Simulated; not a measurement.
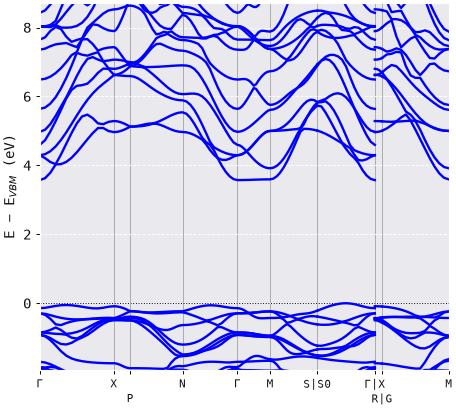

Band structure. Energies are counted from the top of the valence band.

Which Bravais lattice do the labels of the path belong to?

A body-centred tetragonal lattice: the path Γ–X–P–N–Γ–M–S|S0–Γ|X–R|G–M runs through the special points of its Brillouin zone.

System: Ba2ZrO4, space group I4/mmm, 7 atoms in the cell.

Space group I4/mmm (No. 139). a = 4.222 Å, b = 4.222 Å, c = 13.508 Å, α = 90.00°, β = 90.00°, γ = 90.00°
```json
{"atom": "Ba", "site": "4e", "symmetry": "4mm", "x": "0.0000", "y": "0.0000", "z": "0.3527"}
{"atom": "Zr", "site": "2a", "symmetry": "4/mmm", "x": "0.0000", "y": "0.0000", "z": "0.0000"}
{"atom": "O", "site": "4e", "symmetry": "4mm", "x": "0.0000", "y": "0.0000", "z": "0.1576"}
{"atom": "O", "site": "4c", "symmetry": "mmm.", "x": "0.0000", "y": "0.5000", "z": "0.0000"}
```

Method: DFT r2SCAN, scalar-relativistic, plane waves, PAW, no spin polarisation, 8×8×8 k mesh, 500 eV cutoff, Gaussian smearing of 0.02 eV.

What does the band structure say about the gap?

A wide-gap semiconductor or insulator. The gap along this path is 3.57 eV and indirect, from the valence-band top between S0 and Γ to the conduction-band bottom at Γ; the smallest direct gap is 3.72 eV, at Γ.

How much do the top valence band and the lowest conduction band disperse along the path?

The top valence band spans 0.4 eV and the lowest conduction band 1.7 eV.

What are the direct gaps at M, P and N?

The direct gaps are 3.83 eV at M, 5.36 eV at P and 5.20 eV at N.

Cost: a run of the r2SCAN single point behind this (7 atoms in its input) needed 4.5 min (wall time) on one thread of Intel Xeon Platinum 8259CL (Skylake/Cascade Lake), with a peak memory of 1.1 GiB. The command was `dft run input.yaml --threads 1 --pin off --max-ram 2560MiB --backend cpu --events-out ev --progress --plain --runs-dir out`. The host was shared, and the program was a development build.
